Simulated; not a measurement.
The calculation's input:

```
crystal:
  lattice:
    - [-1.9732010821, 1.9732010821, 6.5302149374]
    - [1.9732010821, -1.9732010821, 6.5302149374]
    - [1.9732010821, 1.9732010821, -6.5302149374]
  atoms:
    - { symbol: Ba, position: [0.3543059187, 0.3543059187, 0.0] }
    - { symbol: Ba, position: [0.6456940813, 0.6456940813, 0.0] }
    - { symbol: Ir, position: [0.0, 0.0, 0.0] }
    - { symbol: O, position: [0.5, 0.0, 0.5] }
    - { symbol: O, position: [0.1554387774, 0.1554387774, 0.0] }
    - { symbol: O, position: [0.8445612226, 0.8445612226, 0.0] }
    - { symbol: O, position: [0.0, 0.5, 0.5] }
basis:
  ecutwfc: 420
kpoints:
  mp_grid: { grid: [12, 12, 12] }
hamiltonian:
  xc: lda
scf:
  occupations: { method: gaussian, width: 0.1 }
output:
  forces: true
  stress: true
  eigenvalues: true
  write_density: true
  write_potential: true
  elf: true
  volumetric_format: npy
relax:
  adjacent_minimum: "off"
  f_tol: 0.005
  max_steps: 80
  cell: { stress_tol: 0.05 }
```

Run with:

```sh
dft run input.yaml --threads 2 --pin off --max-ram 5120MiB --backend cpu --events-out ev --progress --plain --runs-dir out
```

Below, planes, directions and counts refer to the conventional cell (a = 3.95 Å, b = 3.95 Å, c = 13.06 Å, α = 90.00°, β = 90.00°, γ = 90.00°).

The fields are those of the run's last geometry, not of the input's.

Space group I4/mmm; a cell that goes back to a database of computed crystals (as listed there, or changed since), not necessarily the ambient phase; computed without spin polarisation.

Computed with DFT LDA, scalar-relativistic, plane waves, PAW.

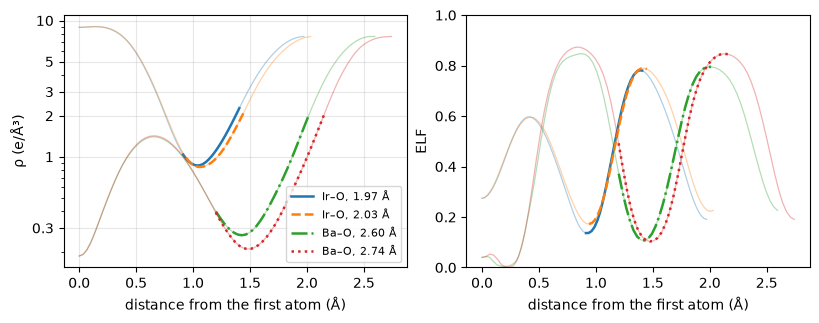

Ba2IrO4. Valence charge density (pseudo) and ELF along straight lines between neighbouring atoms. Thin, pale parts lie inside the atomic spheres.

The density is the valence pseudo-density of a PAW calculation; it isn't the true density close to the nuclei.

**What can be read from the curves?**

Ir–O (1.97 Å): the density is about 0.89 e/Å³ at the midpoint; the ELF peaks at about 0.80 in the valence shell of O, 0.6 Å from its nucleus, and is about 0.15 at the midpoint (no localised pair shows between them).
Ir–O (2.03 Å): ρ at the midpoint is about 0.86 e/Å³; the ELF peaks at about 0.80 in the valence shell of O, 0.6 Å from its nucleus, and is about 0.20 at the midpoint: no localised pair shows between them.
Ba–O (2.60 Å): ρ at the midpoint is about 0.31 e/Å³, with its minimum of 0.27 e/Å³ about 1.4 Å from Ba; the ELF is about 0.20 at the midpoint (no shared electron pair shows on this line).
Ba–O (2.74 Å): ρ is about 0.24 e/Å³ halfway; the ELF is about 0.15 at the midpoint (no shared electron pair shows on this line).

The LDA cell relaxation behind this (7 atoms in its input) took 3.7 min (wall time) on 2 threads of Intel Xeon at 2.5 GHz (Skylake/Cascade Lake), with a peak memory of 0.76 GiB. The host was shared with other jobs. The program was a development build.
